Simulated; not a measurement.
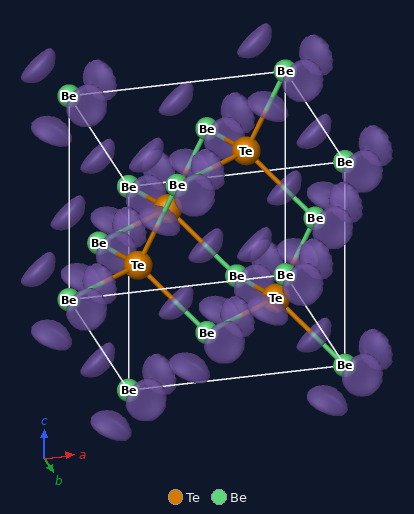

Figure 1: BeTe. Isosurface of the electron localisation function at 0.8 (purple), seen at an oblique angle. Only the valence region is drawn (cores and ρ < 0.01 e/Å³ removed). Sticks mark near contacts.

Space group F-43m; computed pressure about 11 GPa in this cell.

These are results of Kohn-Sham DFT of a periodic cell, exchange-only PBE, built-in PAW, not measurements.

```cif
data_structure
_symmetry_space_group_name_H-M 'P 1'
_symmetry_Int_Tables_number 1
_cell_length_a 5.5767
_cell_length_b 5.5767
_cell_length_c 5.5767
_cell_angle_alpha 90.000
_cell_angle_beta 90.000
_cell_angle_gamma 90.000
_cell_volume 173.43
loop_
_atom_site_label
_atom_site_type_symbol
_atom_site_fract_x
_atom_site_fract_y
_atom_site_fract_z
_atom_site_occupancy
Te1 Te 0.75000 0.75000 0.25000 1
Te2 Te 0.25000 0.75000 0.75000 1
Te3 Te 0.25000 0.25000 0.25000 1
Te4 Te 0.75000 0.25000 0.75000 1
Be1 Be 0.50000 0.50000 0.00000 1
Be2 Be 0.00000 0.50000 0.50000 1
Be3 Be 0.00000 0.00000 0.00000 1
Be4 Be 0.50000 0.00000 0.50000 1
```

Where are the electrons localised?

Answer. The ELF exceeds this value in 16 regions between bonded Be–Te atoms (shared pairs), counted in one cell of 8 atoms. Any copies at cell faces, edges or corners count once.

Values along some short contacts:
Be–Te (2.41 Å): the ELF peaks at about 0.90 between the atoms; localised, covalent bonding.

Does the calculation make it a metal, or give it a gap?

Answer. It is gapped, with a Kohn–Sham gap of 2.2 eV on the k-point mesh, an upper bound to the gap of this method.

Cost: the run behind this (2 atoms in its input) took 1.3 s (wall time) on 2 threads of Arm Neoverse V1, with a peak memory of 0.3 GiB. Launch command: `dft run input.yaml --threads 2 --pin off --max-ram 5120MiB --backend cpu --events-out ev --progress --plain --runs-dir out`. The host was shared with other jobs. The program was a development build.
